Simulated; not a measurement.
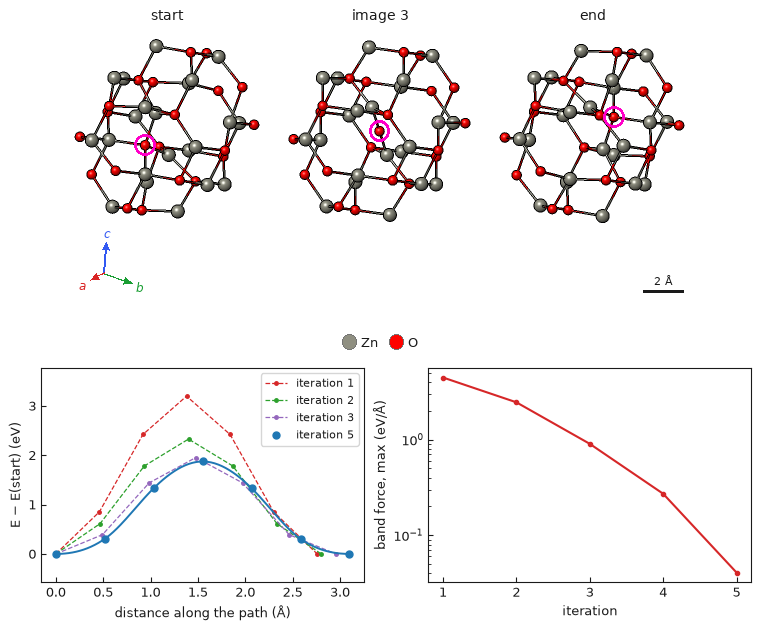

NEB run on a defect cell of composition Zn8O7 (cell charge +2) with an O vacancy (15 atoms in the cell). Images are numbered from 0 (start) to 6 (end). The plot follows the band through its iterations. Style: ball-and-stick. Shown: the atoms within 4.9 Å of the middle of the path, slightly off an axis. The moving atom is ringed, with any periodic copies. Bonds to atoms that aren't drawn are left out.

The calculation used DFT PBE, scalar-relativistic, plane waves, PAW.

Input file:
```yaml
crystal:
  lattice:
    - [5.6084659105, 0.0, -3.2791201819]
    - [-5.6084659105, 0.0, -3.2791201819]
    - [0.0, 5.6084659105, 3.2791201819]
  atoms:
    - { symbol: Zn, position: [0.4318917068, 0.2423223533, 0.1742140601] }
    - { symbol: Zn, position: [0.9511008676, 0.7163596566, 0.1674605242] }
    - { symbol: Zn, position: [0.0681082932, 0.2423223533, 0.8104306466] }
    - { symbol: Zn, position: [0.5488991324, 0.7163596566, 0.765258789] }
    - { symbol: Zn, position: [0.0354068267, 0.374134856, 0.3387280294] }
    - { symbol: Zn, position: [0.4645931733, 0.8033212027, 0.3387280294] }
    - { symbol: Zn, position: [0.0015738845, 0.690994447, 0.6894205626] }
    - { symbol: Zn, position: [0.4984261155, 0.1878466781, 0.6894205626] }
    - { symbol: O, position: [0.25, 0.427212706, 0.177212706] }
    - { symbol: O, position: [0.75, 0.58137211, 0.83137211] }
    - { symbol: O, position: [0.25, 0.0702657023, 0.8202657023] }
    - { symbol: O, position: [0.178392683, 0.5017938307, 0.684557064] }
    - { symbol: O, position: [0.6827632333, 0.006164381, 0.684557064] }
    - { symbol: O, position: [0.8172367667, 0.5017938307, 0.3234011477] }
    - { symbol: O, position: [0.321607317, 0.006164381, 0.3234011477] }
total_charge: 2
basis:
  ecutwfc: 420
kpoints:
  mp_grid: { grid: [4, 4, 4] }
hamiltonian:
  xc: pbe
scf:
  occupations: { method: gaussian, width: 0.05 }
output:
  forces: true
neb:
  images: 5
  f_tol: 0.05
  max_iterations: 60
  order_check: false
  final_atoms:
    - { symbol: Zn, position: [0.4318917062, 0.2576776448, 0.189569351] }
    - { symbol: Zn, position: [0.9511008648, 0.7836403389, 0.2347412037] }
    - { symbol: Zn, position: [0.0681082938, 0.2576776448, 0.8257859386] }
    - { symbol: Zn, position: [0.5488991352, 0.7836403389, 0.8325394741] }
    - { symbol: Zn, position: [0.0015738888, 0.3121533266, 0.3105794378] }
    - { symbol: Zn, position: [0.4984261112, 0.809005549, 0.3105794378] }
    - { symbol: Zn, position: [0.0354068282, 0.6966788001, 0.6612719718] }
    - { symbol: Zn, position: [0.4645931718, 0.1258651436, 0.6612719718] }
    - { symbol: O, position: [0.25, 0.4297342974, 0.1797342974] }
    - { symbol: O, position: [0.75, 0.9186278936, 1.1686278936] }
    - { symbol: O, position: [0.25, 0.0727872943, 0.8227872943] }
    - { symbol: O, position: [0.1783926817, 0.493835618, 0.676598855] }
    - { symbol: O, position: [0.682763237, -0.0017938267, 0.676598855] }
    - { symbol: O, position: [0.817236763, 0.493835618, 0.3154429363] }
    - { symbol: O, position: [0.3216073183, -0.0017938267, 0.3154429363] }
  climbing: false
```

Command:
```bash
dft run input.yaml --threads 4 --pin off --max-ram 9216MiB --backend cpu --events-out ev --progress --plain --runs-dir out
```

> How did the profile develop, and is the result final?

The run is converged, with reservations. The band converged in 5 iterations. The largest component of the band force went from 4.5 to 0.041 eV/Å. No image climbed, so unless symmetry puts the highest image on the saddle point, the true maximum along this path can be higher. The first iteration put the highest image at 3.20 eV. The barrier is about 1.87 eV in both directions, with image 3 at the top; the ends have the same energy.

Limits of the set-up: the periodic images lie only 6.5 Å apart, so the values are limited by the cell's size; the cell is charged, on a uniform background, and energies carry no finite-size correction.

The PBE path search behind this (15 atoms in its input) took 5.8 min (wall time) on 4 threads (processor not recorded). The program was a development build.
